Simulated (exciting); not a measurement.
# Energy of Pd along an even scaling of the cell

System: Pd (4 atoms in the cell).
Method: Kohn-Sham DFT of a periodic cell, PBEsol, all-electron LAPW+lo, shipped species files, no spin polarisation (exciting sodium).

The 7 runs differ only in the geometry, by an even scaling of the cell at fixed fractional positions. The structure derives from a Materials Project entry.

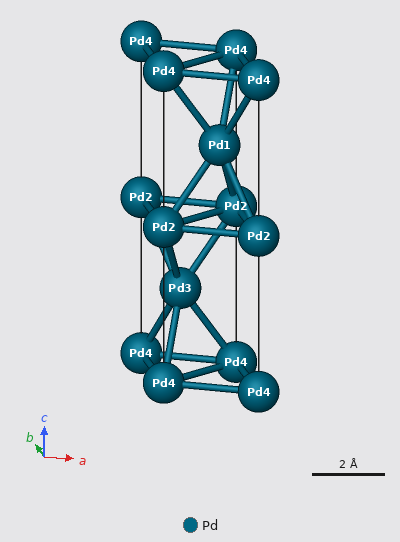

Figure 1. The structure of run 4 (ball-and-stick view of the cell of the calculation, seen at an oblique angle; atoms are numbered from 1 in the order of the input). An atom can appear more than once, as a periodic image.

### Input of run 4
```
<input>
  <title>Pd</title>
  <structure speciespath="./" tshift="false">
    <crystal scale="1">
      <basevect>5.220484956988 0.000000000000 0.000000000000</basevect>
      <basevect>-2.610242478589 4.521072592898 0.000000000000</basevect>
      <basevect>0.000000000000 0.000000000000 17.231267526506</basevect>
    </crystal>
    <species speciesfile="Pd.xml" rmt="2.3">
      <atom coord="0.666666666700 0.333333333300 0.750000000000"/>
      <atom coord="0.000000000000 0.000000000000 0.500000000000"/>
      <atom coord="0.333333333300 0.666666666700 0.250000000000"/>
      <atom coord="0.000000000000 0.000000000000 0.000000000000"/>
    </species>
  </structure>
  <groundstate do="fromscratch" ngridk="11 11 3" rgkmax="9" gmaxvr="14" lmaxapw="10" lmaxmat="10" lmaxvr="8" xctype="GGA_PBE_SOL" stype="Fermi Dirac" swidth="0.00183747" nempty="30" ValenceRelativity="iora*" epsengy="1e-05" epspot="1e-05" maxscl="60" tforce="true" outputlevel="normal"/>
</input>
```

Command:
```bash
OMP_NUM_THREADS=1 exciting_smp
```

Run 2 has the same physical settings and fractional positions; its lattice vectors (Å) are:
```
   2.725225    0.000000    0.000000
  -1.362613    2.360114    0.000000
   0.000000    0.000000    8.995157
```

### Results, with one run withheld

| run | volume per atom (Å³) | free energy per atom, from the lowest run given (meV) |
| --- | --- | --- |
| 1 | 14.163 | 7.81 |
| 2 | 14.464 | ? |
| 3 | 14.765 | 0.00 |
| 4 | 15.067 | 7.36 |
| 5 | 15.368 | 19.58 |
| 6 | 15.669 | 39.01 |
| 7 | 15.971 | 63.53 |

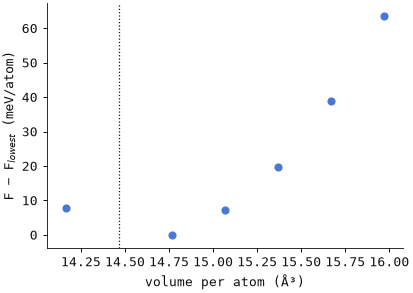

Figure 2. Free energy per atom of the runs given; the dotted line marks run 2.

Estimate the energy of run 2 from the others.

A cubic polynomial in V^(−2/3) (the Birch–Murnaghan form), fitted to the 6 runs given, misses them by at most 0.46 meV per atom. With x = V^(−2/3) − 0.16334 Å⁻², it reads F = 9.8107 − 5372.7 x + 7.0785e+05 x² − 3.5398e+06 x³ (meV per atom). At run 2 it gives 0.37 meV per atom, and the run itself gives −0.34. The fit has its minimum at 14.620 Å³ per atom, where V d²F/dV² gives 182 GPa. Cell shape and fractional positions are held, so this is the stiffness under even scaling; the relaxed bulk modulus wasn't computed.

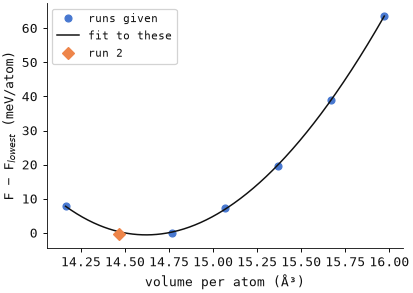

Figure 3. The fit and the withheld run.

### Some lines of the output (run 2)
```
[...]
 Total energy                               :    -20178.45523400
 DOS at Fermi energy (states/Ha/cell)       :       281.88559758
 Absolute change in total energy   (target) :  0.278877E-04  ( 0.100000E-04)
 Total energy                               :    -20178.45521340
 DOS at Fermi energy (states/Ha/cell)       :       281.88558526
 Absolute change in total energy   (target) :  0.206065E-04  ( 0.100000E-04)
 Total energy                               :    -20178.45521869
 DOS at Fermi energy (states/Ha/cell)       :       281.88558736
 Absolute change in total energy   (target) :  0.529459E-05  ( 0.100000E-04)
 Total energy                               :    -20178.45521803
 DOS at Fermi energy (states/Ha/cell)       :       281.88558711
 Absolute change in total energy   (target) :  0.656706E-06  ( 0.100000E-04)
 Total energy                               :    -20178.45521800
 DOS at Fermi energy (states/Ha/cell)       :       281.88558709
```

Wall-clock times with 4 atoms in the input: PBEsol equation of state (6 runs), 4.3 to 5.9 min each; PBEsol single point, 6.3 min. They ran on one thread of AMD EPYC 7R43 (Zen 3). This isn't a like-for-like benchmark. The hosts were shared, so the times are rough.
